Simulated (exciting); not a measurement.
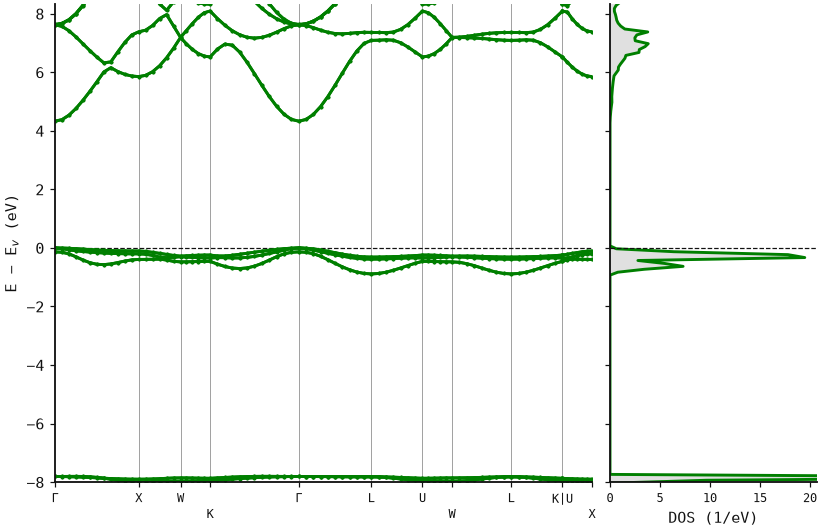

Band structure and density of states. Energies are counted from the top of the valence band.

> What lattice type does the k path imply?

A face-centred cubic lattice: the path Γ–X–W–K–Γ–L–U–W–L–K|U–X runs through the special points of its Brillouin zone.

Input of the run:

```xml
<input>
  <title>RbCl</title>
  <structure speciespath="./" tshift="false">
    <crystal scale="1">
      <basevect>0.000000000000 6.347735088531 6.347735088531</basevect>
      <basevect>6.347735088531 0.000000000000 6.347735088531</basevect>
      <basevect>6.347735088531 6.347735088531 0.000000000000</basevect>
    </crystal>
    <species speciesfile="Rb.xml" rmt="2.3">
      <atom coord="0.000000000000 0.000000000000 0.000000000000"/>
    </species>
    <species speciesfile="Cl.xml" rmt="1.9">
      <atom coord="0.500000000000 0.500000000000 0.500000000000"/>
    </species>
  </structure>
  <groundstate do="fromscratch" ngridk="5 5 5" rgkmax="7.5" gmaxvr="14" lmaxapw="10" lmaxmat="10" lmaxvr="8" xctype="LDA_PW" stype="Fermi Dirac" swidth="0.00183747" nempty="46" ValenceRelativity="iora*" epsengy="1e-05" epspot="1e-05" maxscl="60" outputlevel="high">
    <spin spinorb="true"/>
  </groundstate>
  <properties>
    <bandstructure>
      <plot1d>
        <path steps="80">
          <point coord="0 0 0" label="G"/>
          <point coord="0.5 0 0.5" label="X"/>
          <point coord="0.5 0.25 0.75" label="W"/>
          <point coord="0.375 0.375 0.75" label="K"/>
          <point coord="0 0 0" label="G"/>
          <point coord="0.5 0.5 0.5" label="L"/>
          <point coord="0.625 0.25 0.625" label="U"/>
          <point coord="0.5 0.25 0.75" label="W"/>
          <point coord="0.5 0.5 0.5" label="L"/>
          <point coord="0.375 0.375 0.75" label="K" breakafter="true"/>
          <point coord="0.625 0.25 0.625" label="U"/>
          <point coord="0.5 0 0.5" label="X"/>
        </path>
      </plot1d>
    </bandstructure>
    <dos nwdos="300" winddos="-0.6 0.5" inttype="tetra" ngrdos="100" nsmdos="0"/>
  </properties>
</input>
```

System: rocksalt RbCl, space group Fm-3m, 2 atoms in the primitive cell.

Level of theory: LDA, all-electron LAPW+lo, shipped species files, valence relativity iora*, spin-orbit coupling, no magnetisation, 5×5×5 k mesh, Fermi-Dirac smearing of 0.05 eV; code exciting.

> Metal, semiconductor or insulator, and what is the gap?

The material is gapped. The gap along this path is 4.33 eV and direct: both edges lie at Γ.

> How far under the valence-band top at Γ does the next level lie, and what are the degeneracies?

The valence-band top at Γ is fourfold; a twofold level follows 0.13 eV lower.

> How much do the top valence band and the lowest conduction band disperse along the path?

The top valence band spans 0.3 eV and the lowest conduction band 2.9 eV; the flat valence band points to heavy, poorly mobile holes.

> What are the direct gaps at L, X and Γ?

The direct gaps are 7.40 eV at L, 5.96 eV at X and 4.33 eV at Γ.

LDA, GGA and most meta-GGA functionals understate gaps.

Cost: the LDA band structure with spin-orbit coupling behind this (2 atoms in its input) took 2.6 min of wall time on one thread of Intel Xeon Platinum 8488C (Sapphire Rapids). The command was `OMP_NUM_THREADS=1 exciting_smp`. The host was shared, so the time is rough.
